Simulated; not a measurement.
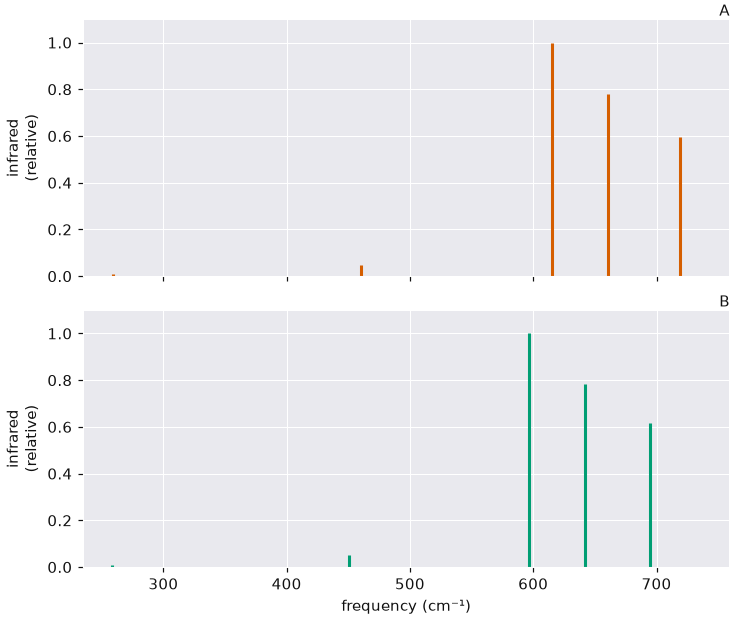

The figure compares two calculations of the infrared spectrum of the zone-centre phonons. The first is for AlGaN₂, space group P-4m2 (No. 115).

Cell as given: a = 3.079 Å, b = 3.079 Å, c = 4.330 Å, α = 90.00°, β = 90.00°, γ = 90.00°; 4 atoms.

Computed with an electronic-structure code: infrared-active and silent optical phonons at the zone centre of an insulator with atoms at rest in the given cell, intensity summed over the level, zero macroscopic field, imaginary frequencies are negative; PAW. Level: LDA, no spin polarisation.

wave cutoff 420 eV; k mesh 8×8×6; occupations fixed; pressure 8 GPa.

In the second, the cell is expanded by 2.2 % in volume, to 10.49 Å³/atom, with shape and atoms relaxed (pressure 3 GPa against 8).

### Which of A and B is the second calculation, and what did the change do?

B. The strongest infrared line falls from 615.0 to 596.2 cm⁻¹ (−3.1 %) and the highest clear line falls from 719.1 to 694.9 cm⁻¹ (−3.4 %). The shift of the strongest infrared line amounts to a Grüneisen parameter of 1.42.

For both, limits of the calculation: response not fully shown to be converged on the k mesh.

Cost: two timed runs behind this (LDA phonon) took 1.7 min of wall time each, on one thread of Intel Xeon Platinum 8488C (Sapphire Rapids). Launch command: `dft run input.yaml --threads 1 --pin off --max-ram 3072MiB --backend cpu --events-out ev --progress --plain --runs-dir out`. The hosts were shared, and the program was a development build.
